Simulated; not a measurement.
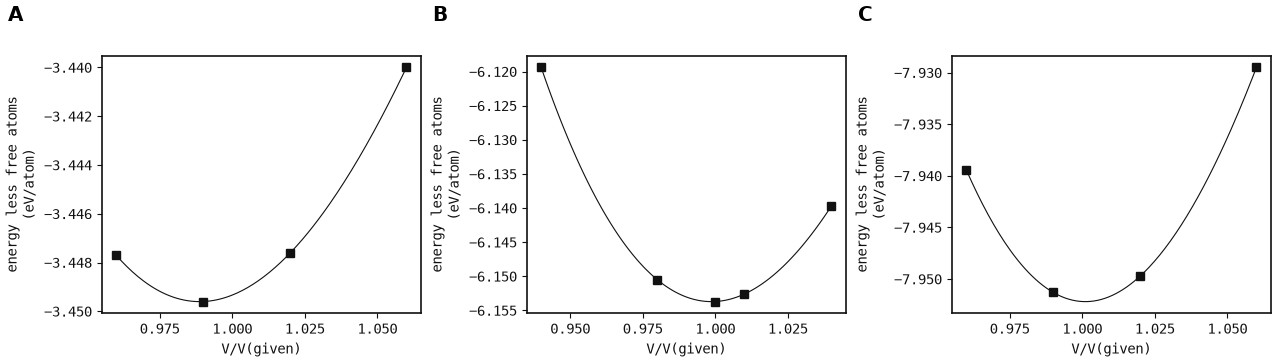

Each panel shows the energy less free atoms against V/V(given) for one of these solids: Na₂S, Fm-3m (No. 225), 23.2 Å³/atom; SiC, P6_3mc (No. 186), 10.3 Å³/atom; TeRh, P6_3/mmc (No. 194), 19.5 Å³/atom.

Computed with an electronic-structure code: periodic Kohn-Sham DFT of a crystal at fixed atoms, scaled to the stated factor times the given cell; pressure positive in compression, energy less spherical unpolarised free atoms. Level: PBEsol.

Match the panels to the solids.

A is Na₂S (energy less free atoms from −3.4496 eV/atom to −3.4400 eV/atom); B is TeRh (energy less free atoms from −6.1537 eV/atom to −6.1194 eV/atom, V0 19.48 Å³/atom, B0 146 GPa); C is SiC (energy less free atoms from −7.9513 eV/atom to −7.9295 eV/atom).

For SiC, limits of the calculation: the atomic fractions, and in a volume scan the shape, are frozen while scaling, which makes layered, chain and framework solids too stiff.

For TeRh, limits of the calculation: no spin-orbit coupling on heavy atoms; the atomic fractions, and in a volume scan the shape, are frozen while scaling, which makes layered, chain and framework solids too stiff.

Timing: 13 timed runs behind this (inputs of 3 to 4 atoms) took 7.1 to 40 s of wall time each (median 23 s), on one thread of various AMD EPYC, Arm Neoverse and Intel Xeon processors. The hosts were shared, and the program was a development build.
